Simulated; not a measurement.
GaSb: single-point calculation (part 1 of 2)

GaSb (slab, 8 atoms in the cell), computed with DFT PBEsol, scalar-relativistic, plane waves, PAW, no spin polarisation.

The structure derives from an entry of the Crystallography Open Database. It belongs to a series of runs on one base structure; here: (1 1 1) slab cut from the bulk. Figures and captions count atoms from 1; the log counts them from 0 in places.

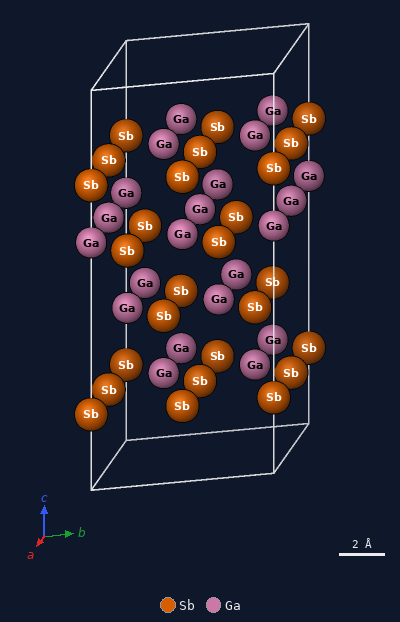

The structure (spheres-only view of the 2 × 2 repeat of the cell, with the vacuum cut short, seen slightly off an axis).

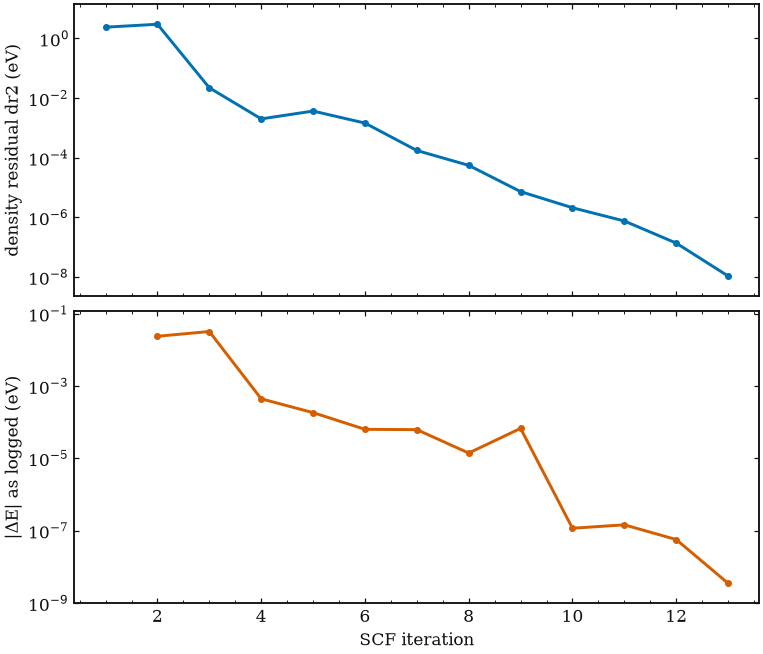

Convergence of the self-consistent field: density residual dr2 and size of the energy change against the SCF iteration. The residual falls almost steadily, with no more than small rises.

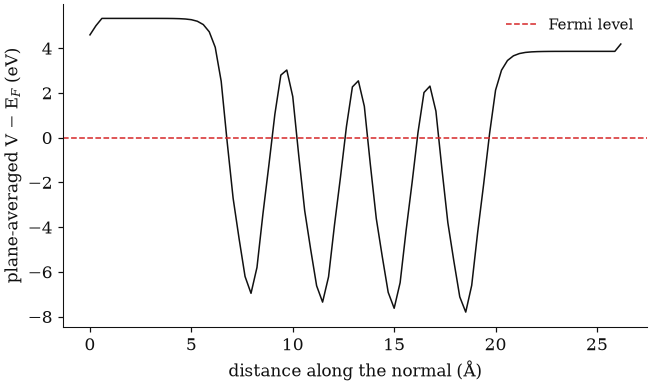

Plane average of the electrostatic potential energy of an electron across the cell, from the Fermi level. The vacuum level lies 3.86 eV above the Fermi level on the upper side and 5.33 eV on the lower.

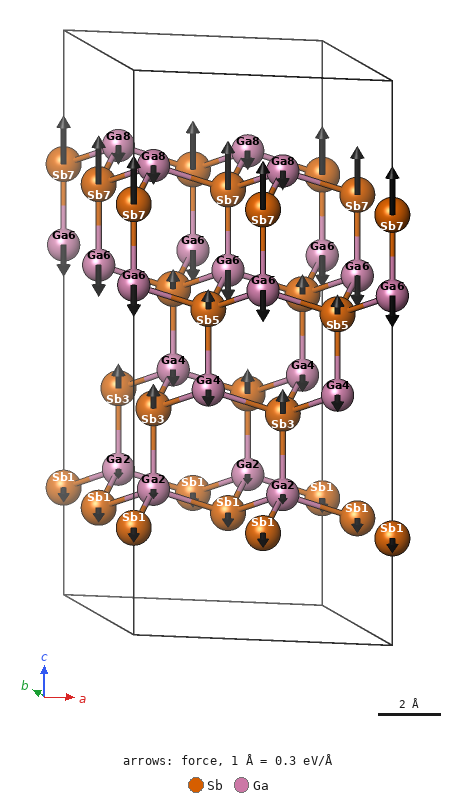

Forces on the atoms as black arrows (ball-and-stick view of the 2 × 2 repeat of the cell, with the vacuum cut short, seen slightly off an axis; atoms are numbered from 1 in the order of the input). The largest act on Sb7 (0.48 eV/Å); Ga6 (0.31 eV/Å); Sb3 (0.24 eV/Å); Sb5 (0.20 eV/Å), among others. The geometry is not a stationary point of this energy.

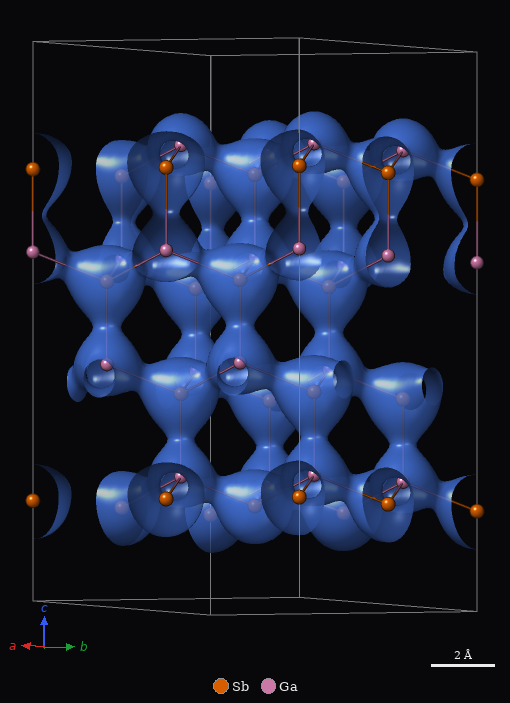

Isosurface of the valence pseudo-density at 0.3 e/Å³ (blue), seen at an oblique angle. Sticks mark near contacts. At this value the density is joined into sheets; it holds about 85 % of the electrons treated as valence (semicore included). On the grid the lowest density along these lines, outside the cores, is 0.39 e/Å³ (Ga–Sb, 2.65 Å). In a PAW calculation such maps are meaningful between the atoms, not at the nuclei.

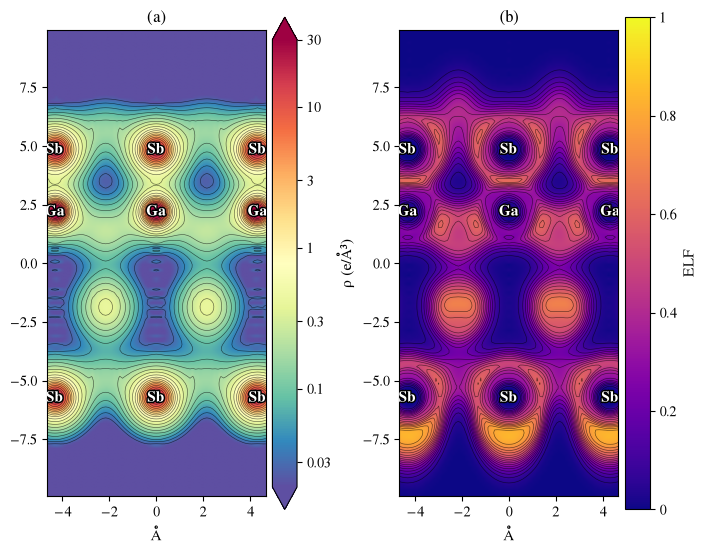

(a) valence electron density; (b) ELF on the (11̄0) plane of the calculation cell, a cut from vacuum to vacuum. Atoms in the plane: Sb and Ga. Ga–Sb (2.65 Å): ρ at the midpoint is about 0.41 e/Å³, with its minimum of 0.36 e/Å³ about 1.1 Å from Ga; the ELF peaks at about 0.65 between the atoms. The density dies away to nearly zero in the vacuum.

The input that produced these results follows, with the program's output.

## Input
```yaml
crystal:
  lattice:
    - [4.3212908972, 0.0, 0.0]
    - [-2.1606454486, 3.7423476941, 0.0]
    - [0.0, 0.0, 26.4670375389]
  atoms:
    - { symbol: Sb, position: [0.0, 0.0, 0.283371344] }
    - { symbol: Ga, position: [0.3333333333, 0.6666666667, 0.3166988296] }
    - { symbol: Sb, position: [0.3333333333, 0.6666666667, 0.4166812862] }
    - { symbol: Ga, position: [0.6666666667, 0.3333333333, 0.4500087717] }
    - { symbol: Sb, position: [0.6666666667, 0.3333333333, 0.5499912283] }
    - { symbol: Ga, position: [0.0, 0.0, 0.5833187138] }
    - { symbol: Sb, position: [0.0, 0.0, 0.6833011704] }
    - { symbol: Ga, position: [0.3333333333, 0.6666666667, 0.716628656] }
basis:
  ecutwfc: 420
kpoints:
  mp_grid: { grid: [9, 9, 1] }
hamiltonian:
  xc: pbesol
scf:
  occupations: { method: gaussian, width: 0.1 }
output:
  forces: true
  stress: true
  eigenvalues: true
  write_density: true
  write_potential: true
  elf: true
  volumetric_format: npy
efield:
  axis: 3
  dipole_correction: true
  ramp_width: 0.04
```

Run as:
```bash
dft run input.yaml --threads 1 --pin off --max-ram 2560MiB --backend cpu --events-out ev --progress --plain --runs-dir out
```

## What the program printed
```
Engine: dft, x86_64-unknown-linux-gnu
Pseudopotentials: kind: paw
Pseudopotential: Sb, paw, valence charge 15, recommended cutoff 420 eV (normal), Sb.paw
Pseudopotential: Ga, paw, valence charge 13, recommended cutoff 420 eV (normal), Ga.paw
Functional definition: PBEsol
  exchange = pbesol_x
  correlation = pbesol_c
Crystal: 8 atoms, lattice volume = 428.019 Å³
Basis set: ecut = 420 eV, 8387 PW (Γ), exchange–correlation on 60×60×360 points (8 copies of the dense FFT grid, shifted against one another)
Bands: 68, of which v1, the nominal top of the filled ones, is band 56 counted from 1 (55 counted from 0)
Symmetry: 6 space group operations
Space group: P3m1 (ITA 156), of the structure as read, at distance tolerance 7.5e-5 Å
k-points: 12 of 81 (time reversal used)
Non-local potential: Sb, projectors of the file, l = 0: 2, l = 1: 2, l = 2: 2, l = 3: 2
Non-local potential: Ga, projectors of the file, l = 0: 2, l = 1: 2, l = 2: 3, l = 3: 1
PAW form: soft (Blöchl's): semilocal exchange-correlation on the pseudo side does not see the compensation charge
PAW frozen core: Sb, regenerated for the run's functional, and the local potential with it (the file was generated under x = pbe(κ = 0.804, μ = 0.2195149727645171), c = pbe(β = 0.06672455060314922))
PAW frozen core: Ga, regenerated for the run's functional, and the local potential with it (the file was generated under x = pbe(κ = 0.804, μ = 0.2195149727645171), c = pbe(β = 0.06672455060314922))
PAW one-centre angular grid: Sb, 590 points (default); XC on 64 Gauss nodes
PAW one-centre angular grid: Ga, 590 points (default); XC on 64 Gauss nodes
Initial density: superposition of atomic densities (neutral atoms: chi_scale 0, normalization atom), corrected by the library's trained network
Initial wavefunctions: pseudopotential atomic-orbital guess
Functional: x = pbesol(κ = 0.804, μ = 0.12345679012345678), c = pbesol(β = 0.046)
```

Timing: a run of the PBEsol single point behind this (8 atoms in its input) took 46 s (wall time) on one thread of Intel Xeon Platinum 8259CL (Skylake/Cascade Lake), with a peak memory of 0.74 GiB. The host was shared with other jobs. The program was a development build.
